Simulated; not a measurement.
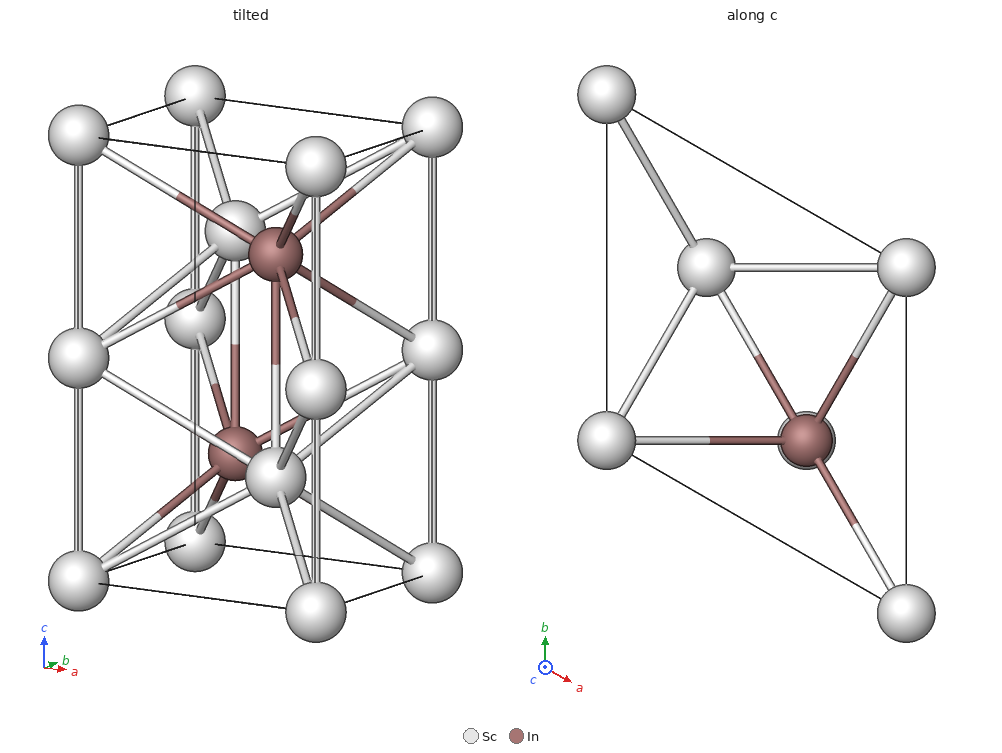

Shown here is a ball-and-stick view of the crystal, taken slightly off an axis and along the c axis. The edges of the conventional unit cell are marked. Cell: a = 5.06 Å, b = 5.06 Å, c = 6.29 Å, α = 90.00°, β = 90.00°, γ = 120.00°.

Provenance: a structure listed in the Materials Project. Earlier steps of the study may have refined or changed the cell and positions. It was the input of a calculation with the program.

**What can be read from this drawing?**

The formula is Sc$_{2}$In. It belongs to space group P6_3/mmc (No. 194) and has a primitive hexagonal lattice. This arrangement goes by the name Ni₂In type. The cell has 6 atoms, namely 4 Sc, 2 In. Each In atom has eleven Sc at about 2.9 to 3.3 Å around it. Sc takes two kinds of site: 2a with eight Sc and six In (about 3.1 to 3.3 Å to Sc, 3.3 Å to In); 2d with six Sc and five In (about 3.3 Å to Sc, 2.9 to 3.1 Å to In). The bonds build a three-dimensional framework.

Theory: DFT PBE, scalar-relativistic, plane waves, PAW. Numerical settings: wavefunction cutoff 420 eV, the zone sampled with 12×12×6 points, Gaussian smearing of 0.1 eV, no spin polarisation.

**Is it conducting or gapped at this level?**

No gap: in this calculation bands cross the Fermi level.

**What charge does Bader's analysis assign to each element?**

Sc +1.03 to +1.15 e; In -2.18 e.

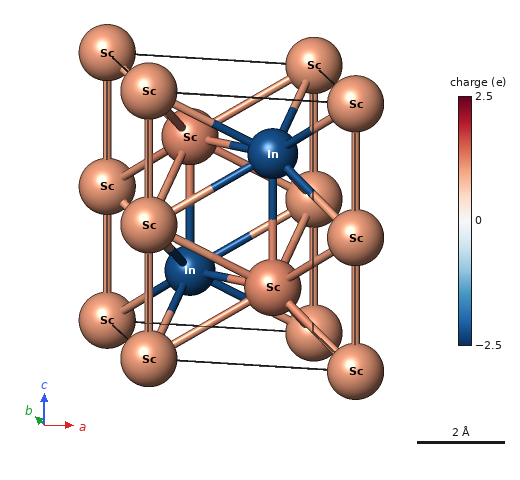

The atoms coloured by those charges. The run's cell of 6 atoms is drawn.

**Are forces and stress small enough to call this relaxed?**

Yes. All forces vanish to within 0.01 eV/Å. The pressure is 0.0 GPa, close to zero.

Time and hardware: the PBE single point behind this (6 atoms in its input) took 96 s of wall time on one thread of Intel Xeon 6975P-C (Granite Rapids), with a peak memory of 0.85 GiB. Command: `dft run input.yaml --threads 1 --pin off --max-ram 2560MiB --backend cpu --events-out ev --progress --plain --runs-dir out`. The host was shared, and the program was a development build.
